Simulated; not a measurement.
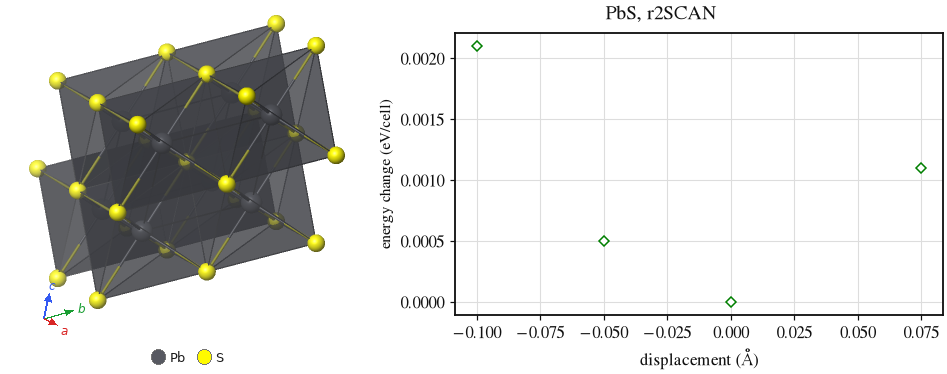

Figure. Energy change against displacement for PbS, space group Fm-3m (No. 225). The cell is drawn beside the plot.

The energy change is 0.0021 eV/cell at displacement −0.100 Å and 0.0011 eV/cell at 0.075 Å; the lowest computed point is at displacement 0.000 Å (0.0000 eV/cell).

How it was computed, with an electronic-structure code: all atoms of one element of a crystal moved along a line, all else fixed, by plane-wave density functional theory with PAW datasets, free energies less that of the undisturbed cell; scalar-relativistic. Level: r2SCAN, no spin polarisation.

| setting | value |
| --- | --- |
| wave cutoff | 500 eV |
| k mesh | 8×8×8 |
| occupations | Gaussian |
| smearing width | 0.05 eV |
| k shift | (0, 0, 0) (mesh steps) |
| start | as given |
| moved element | Pb |
| direction | (0.7071, 0.7071, 0) (Cartesian unit vector) |

Structure:
```xyz
2
Lattice="0.0000 2.9650 2.9650 2.9650 0.0000 2.9650 2.9650 2.9650 0.0000" Properties=species:S:1:pos:R:3 pbc="T T T"
Pb    0.0000    0.0000    0.0000
S     2.9650    2.9650    2.9650
```

Limits of the calculation: reference crystal is not relaxed.

Time and hardware: 4 of the runs behind this (r2SCAN single point; inputs of 2 atoms) needed 5.2 to 32 s of wall time each, on one thread of Arm Neoverse V1 (where recorded). Some hosts were shared, and the program was a development build.
